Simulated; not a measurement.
# Calculations on Li

Part 1: A change

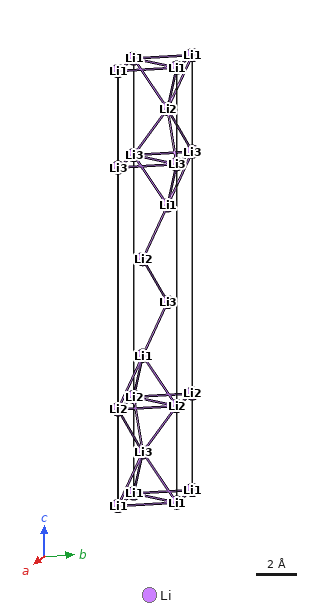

This is a symmetric starting cell of Li. The picture is a ball-and-stick view of the conventional cell (3 times the calculation's cell), seen slightly off an axis. Lengths and directions refer to the drawn axes.

Method: DFT PBEsol, scalar-relativistic, plane waves, PAW. Settings: plane-wave cutoff 420 eV; k-point mesh 15 × 15 × 15; occupations gaussian; smearing width 0.1 eV; no spin polarisation.

Change: The cell is strained by +5.4 % along c and +3.9 % across it (volume +13.7 %) and atoms are displaced by 0.19 Å relative to the cell: Li3 0.19 Å along +c. No relaxation follows. The starting cell wasn't computed here and needn't be at equilibrium, so pressure and forces aren't due to the change alone.

> What does the calculation give for the changed structure?

The pressure is −1.5 GPa (not all of it need come from the change, since the unchanged cell can be under pressure at this level too). The largest forces, 0.33 eV/Å, act on Li2 and Li3; on Li2 it points along +c. The forces point straight back along the displacements (cosine −1.00). Some distances before and after: Li–Li 3.100 → 2.933 to 3.415 Å. The space group stays R-3m (No. 166).

Drawn alike, the variant:

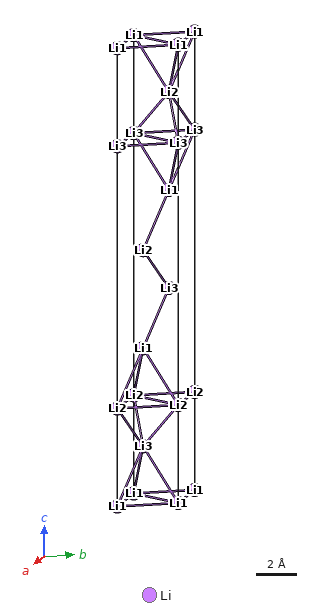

Part 2: A change

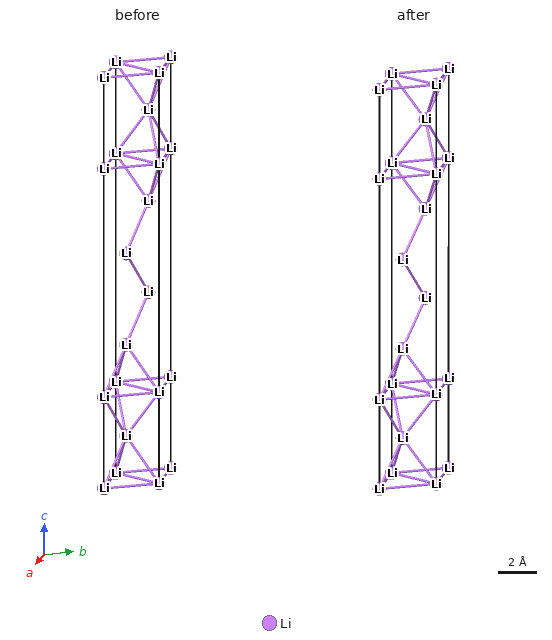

Left: a symmetric starting cell of Li. Right: the same structure after one change, at the same scale. The picture is a ball-and-stick view of the conventional cell (3 times the calculation's cell), seen slightly off an axis. Lengths and directions refer to the drawn axes.

These are results of an electronic-structure code, DFT PBEsol, scalar-relativistic, plane waves, PAW, not measurements. Settings: plane-wave cutoff 420 eV; k-point mesh 15 × 15 × 15; occupations gaussian; smearing width 0.1 eV; no spin polarisation.

**Which change leads from the left to the right?**

The cell is strained by −2.8 % along c and +3.2 % across it (volume +3.5 %) and atoms are displaced by 0.04 Å relative to the cell. No relaxation follows. The starting cell wasn't computed here and needn't be at equilibrium, so pressure and forces aren't due to the change alone.

**And its effect?**

Some distances before and after: Li–Li 3.100 → 3.051 to 3.200 Å. The space group stays R-3m (No. 166). The pressure is −0.9 GPa (not all of it need come from the change, since the unchanged cell can be under pressure at this level too). The principal stresses (compression positive) are −0.3 GPa along c and −1.2 GPa across it. The largest forces, 0.055 eV/Å, act on 2 Li atoms of the calculation's cell. The forces point straight back along the displacements (cosine −1.00).

Part 3: Distortion

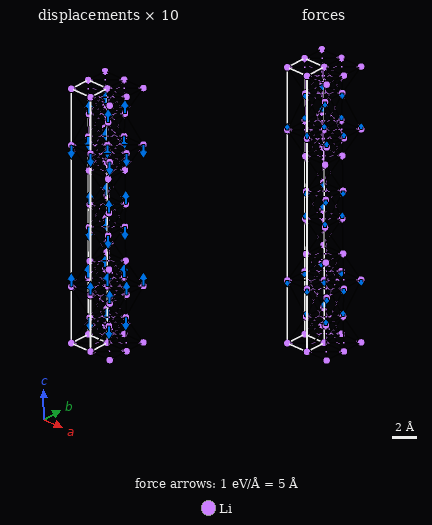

Left: a symmetric starting cell of Li, with blue arrows for the displacements applied to it (without the part that the change of the cell carries along). Right: the displaced structure with the computed forces. Besides, the cell is strained by +8.4 % along c and +2.4 % across it (volume +13.8 %). The picture is a ball-and-stick view of the conventional cell (3 times the calculation's cell), repeated 2 × 2 × 1 with one cell outlined, seen from a free direction. Lengths and directions refer to the drawn axes.

Computed with an electronic-structure code, DFT PBEsol, scalar-relativistic, plane waves, PAW. (plane-wave cutoff 420 eV; k-point mesh 15 × 15 × 15; occupations gaussian; smearing width 0.1 eV; no spin polarisation)

**Describe the distortion and the response.**

Atoms are displaced by 0.13 Å relative to the cell. No relaxation follows. The starting cell wasn't computed here and needn't be at equilibrium, so pressure and forces aren't due to the change alone. The pressure is −1.7 GPa (not all of it need come from the change, since the unchanged cell can be under pressure at this level too). The principal stresses (compression positive) are −2.2 GPa along c and −1.4 GPa across it. The largest forces, 0.12 eV/Å, act on 2 Li atoms of the calculation's cell. The forces point straight back along the displacements (cosine −1.00). Near-neighbour distances before and after: Li–Li 3.100 → 3.177 to 3.514 Å. The space group stays R-3m (No. 166).

Time and hardware: 3 timed runs behind this (PBEsol single point; inputs of 3 atoms) took 5.4 to 32 s of wall time each, on one thread (processor not recorded). Launch command: `dft run input.yaml --threads 1 --pin off --max-ram 1331MiB --backend cpu --events-out ev --progress --plain --runs-dir out`. The program was a development build.
